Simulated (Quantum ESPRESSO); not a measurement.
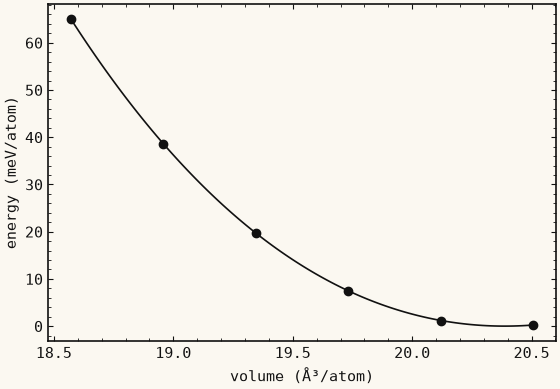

Plotted: energy against volume for ThSi₂, space group P6/mmm (No. 191).

Structure:
```
CELL_PARAMETERS angstrom
3.98500 0.00000 0.00000
-1.99250 3.45111 0.00000
0.00000 0.00000 4.22000
ATOMIC_POSITIONS crystal
Th 0.00000 0.00000 0.00000
Si 0.66667 0.33333 0.50000
Si 0.33333 0.66667 0.50000
```

How it was computed, with Quantum ESPRESSO 7.5: plane-wave DFT, spinors without magnetism; energies at scaled volumes of the given cell, shape and fractions fixed, counted from the fit's minimum, third-order Birch-Murnaghan fit. Level: PBE, spin-orbit coupling, no spin polarisation.

k mesh 6×6×4; occupations Fermi–Dirac; smearing width 0.05 eV; potentials unnamed-code NC FR PBE actinides with PseudoDojo; wave cutoff 966 eV; density cutoff 3864 eV.

From this curve and the settings, what does the calculation give for the pressure at the same points?

The pressure falls from 12.61 GPa at volume 18.57 Å³/atom to −0.70 GPa at 20.51 Å³/atom, and changes sign near 20.38 Å³/atom.

| volume (Å³/atom) | pressure (GPa) |
| --- | --- |
| 18.57 | 12.61 |
| 18.96 | 9.31 |
| 19.35 | 6.35 |
| 19.73 | 3.81 |
| 20.12 | 1.48 |
| 20.51 | −0.70 |

Caveats: the atomic fractions, and in a volume scan the shape, are frozen while scaling, which makes layered, chain and framework solids too stiff.

Timing: the PBE equation of state with spin-orbit coupling behind this (3 atoms in its input) took 12 min on 2 MPI ranks of Arm Neoverse V1. The command was `OMP_NUM_THREADS=1 mpirun -n 2 pw.x -nk 2 -in pw.in > pw.out`. The host was shared with other jobs, which can slow a run.
